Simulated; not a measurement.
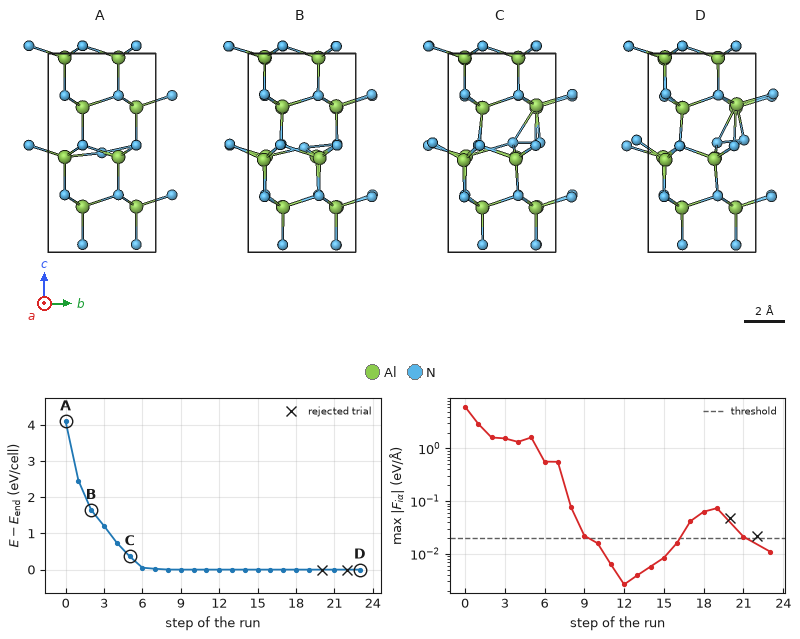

Frames of a relaxation of a defect cell of composition Al16N17, marked on the history of the run. Style: ball-and-stick. Shown: the cell of the calculation (origin shifted), along the a axis.

Case: N interstitial, charge +0, atoms relaxed.

Theory: DFT PBE, scalar-relativistic, plane waves, PAW. Settings: plane-wave cutoff 420 eV; k-point mesh 2 × 2 × 2; occupations gaussian; smearing width 0.02 eV; collinear spin; atoms relaxed in a fixed cell; force threshold 0.02 eV/Å; at most 60 steps.

What happens along the run?

Answer. The atom that moves furthest is an N atom (0.92 Å along [1 3 1]). By element the largest moves are N 0.92 Å, Al 0.24 Å. The lattice vectors keep their values. Among the contacts that change: Al–N 1.891 → 2.822 Å, Al–N 2.886 → 2.187 Å, N–N 1.802 → 2.456 Å, Al–N 1.902 → 2.525 Å. Near contacts open: Al–N (1.89 → 2.82 Å). Bond angles that change, for instance: Al–N–N 66.2° → 103.2°, N–Al–N 154.8° → 119.8°, N–Al–N 155.2° → 123.3°. The energy falls by 4.096 eV per cell of the calculation in 21 accepted moves (23 points after the start). The largest force component goes from 6.2 to 0.011 eV/Å. The line search rejected the trial steps at points 20, 22 of the run, counted from 0. The forces were under the threshold at step 10 (counted from 0), but the run went on from there. The program noted that the starting moments weren't kept. From step 0 to 2: an N atom moves most (0.30 Å), energy −2.450 eV per cell of the calculation. From step 2 to 5: an N atom moves most (0.53 Å), energy −1.279 eV per cell of the calculation. From step 5 to 23: an N atom moves most (0.26 Å), energy −0.367 eV per cell of the calculation.

```
step  E − E(0), meV/atom  largest force component, eV/Å      note
   0                0.00                         6.1989          
   1              -49.53                         2.9315          
   2              -74.23                         1.6136          
   3              -87.48                         1.5497          
   4             -101.59                         1.3308          
   5             -113.00                         1.6160          
   6             -122.50                         0.5620          
   7             -123.43                         0.5572          
   8             -124.07                         0.0764          
   9             -124.11                         0.0221          
  10             -124.11                         0.0159          
  11             -124.11                         0.0063          
  12             -124.11                         0.0026          
  13             -124.11                         0.0039          
  14             -124.11                         0.0058          
  15             -124.11                         0.0084          
  16             -124.11                         0.0163          
  17             -124.11                         0.0417          
  18             -124.11                         0.0631          
  19             -124.12                         0.0736          
  20             -124.10                         0.0475  rejected
  21             -124.12                         0.0212          
  22             -124.12                         0.0216  rejected
  23             -124.12                         0.0111
```

Limits of the set-up: the k-point mesh may be coarse for a cell with partly filled bands; the periodic images lie only 6.3 Å apart, so the values are limited by the cell's size.

Cost: a run of the PBE relaxation behind this (33 atoms in its input) took 6 min (wall time) on 4 threads of Arm Neoverse V1, with a peak memory of 1.3 GiB. Command: `dft run input.yaml --threads 4 --pin off --max-ram 8192MiB --backend cpu --events-out ev --progress --plain --runs-dir out`. The host was shared, so the time is rough. The program was a development build.
